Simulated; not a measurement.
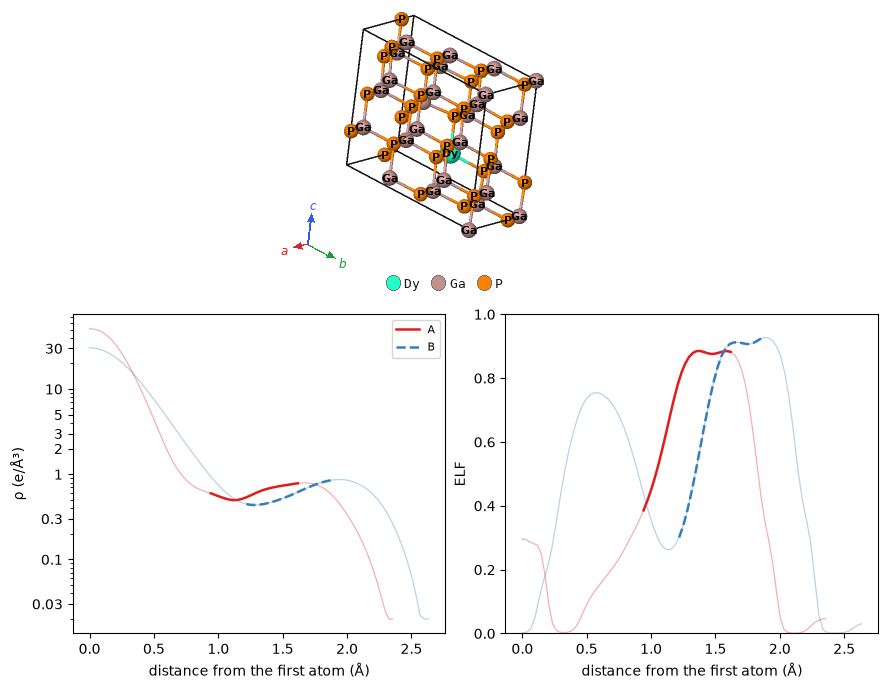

*DyGa15P16 (cell with a defect). Valence pseudo-density and ELF along straight lines between neighbouring atoms. Thin, pale parts lie inside the atomic spheres. The structure is drawn too.*

The SCF solution may not be the lowest one; Hubbard U of 6 eV on Dy f only; spin-polarised.

Level of theory: DFT PBE+U, scalar-relativistic, plane waves, PAW.

In a PAW calculation such maps are meaningful between the atoms, not at the nuclei.

```
Dy Ga P
1.0
    -5.50512   -5.50512    5.50512
     5.50512   -5.50512   -5.50512
     5.50512    5.50512    5.50512
Dy Ga P
1 15 16
Direct
  0.24937 0.49992 0.25023
  0.99637 0.49979 0.50471
  0.50412 0.24654 0.25017
  0.24971 0.24642 0.50469
  0.99522 0.24529 0.74244
  0.74965 0.49983 0.75026
  0.50418 0.49982 0.99684
  0.99642 0.75441 0.25020
  0.74964 0.99986 0.25023
  0.50315 0.00785 0.50360
  0.24959 0.99969 0.75014
  0.99514 0.99180 0.99559
  0.74187 0.24524 0.99563
  0.75742 0.75309 0.50345
  0.50310 0.75319 0.75807
  0.24976 0.75434 0.99692
  0.24989 0.77632 0.25038
  0.00383 0.75139 0.50178
  0.52547 0.49980 0.25007
  0.24977 0.49980 0.52644
  0.99802 0.49982 0.75282
  0.74708 0.74548 0.74755
  0.50139 0.75150 0.00443
  0.99796 0.00241 0.25017
  0.75221 0.24819 0.25018
  0.50143 0.25418 0.50191
  0.24970 0.24809 0.75275
  0.97355 0.22343 0.97403
  0.75231 0.49982 0.99860
  0.74716 0.99728 0.49599
  0.49540 0.99721 0.74756
  0.24969 0.00235 0.99852
```

### Which curve belongs to which contact (Dy–P and Ga–P)? The first atom named is at distance zero.

Curve A: Ga–P (2.35 Å): ρ is about 0.51 e/Å³ halfway; the ELF peaks at about 0.90 in the valence shell of P, 1.0 Å from its nucleus, and is about 0.75 at the midpoint. Curve B: Dy–P (2.63 Å): ρ is about 0.44 e/Å³ halfway; the ELF peaks at about 0.95 in the valence shell of P, 0.8 Å from its nucleus, and is about 0.45 at the midpoint.

The PBE+U relaxation behind this (32 atoms in its input) needed 12 min on 8 threads of Intel Xeon at 2.7 GHz, with a peak memory of 4.4 GiB. Command: `dft run input.yaml --threads 8 --pin off --max-ram 14336MiB --backend cpu --events-out ev --progress --plain --runs-dir out`. The host was shared, so the time is rough. The program was a development build.
